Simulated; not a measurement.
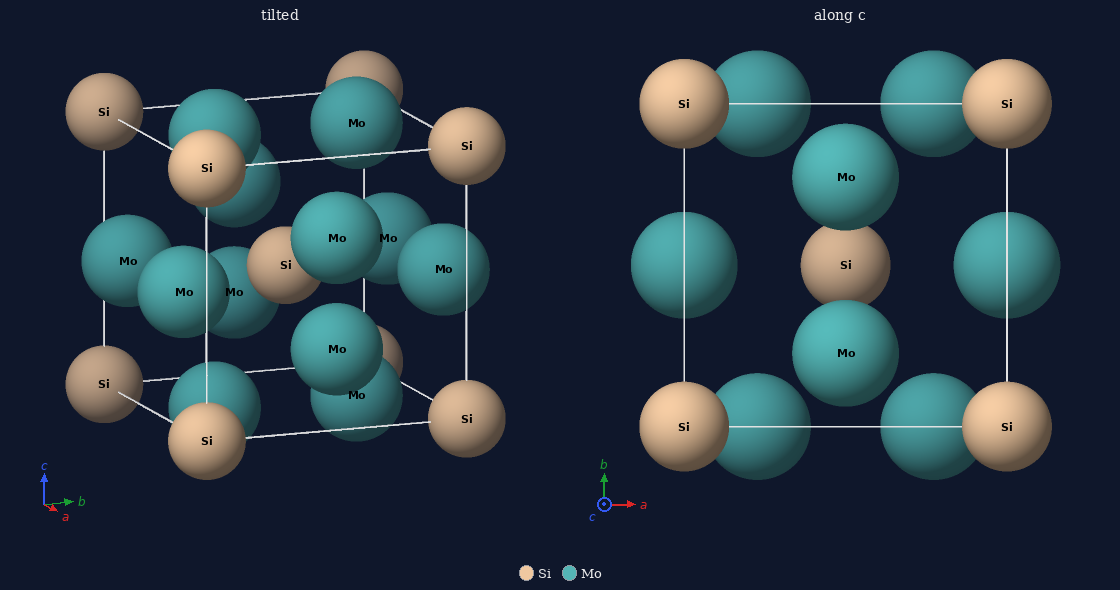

A spheres-only picture of a crystal structure, seen slightly off an axis and along the c axis. Lines trace the edges of the conventional unit cell.

SiMo₃, space group Pmmm (No. 47), a = 4.91 Å, b = 4.91 Å, c = 4.91 Å, α = 90.00°, β = 90.00°, γ = 90.00°.

Theory: DFT PBE, scalar-relativistic, plane waves, PAW. Numerical settings: plane waves up to 420 eV, k-grid 8×8×8, Gaussian smearing of 0.15 eV, no spin polarisation.

### Does it come out as a metal, or with a gap?

No gap: in this calculation bands cross the Fermi level.

### Give the pressure and its sign.

The computed pressure is 13.5 GPa (compressed: it would expand). The stress isn't hydrostatic: its largest component is 17.7 GPa in size.

The cell started as a structure as deposited in the Crystallography Open Database. The cell was then strained or its atoms displaced on purpose. It was the input of a calculation with the program.

At this level of theory the run's own cell isn't at rest (compressed, at 14 GPa and forces up to 9.7 eV/Å), so its distances can differ from those at equilibrium, the more so the softer the solid.

Cost: the PBE single point behind this (8 atoms in its input) took 40 s of wall time on 2 threads of AMD EPYC 7571, with a peak memory of 0.86 GiB. Command: `dft run input.yaml --threads 2 --pin off --max-ram 5120MiB --backend cpu --events-out ev --progress --plain --runs-dir out`. The host was shared with other jobs. The program was a development build.
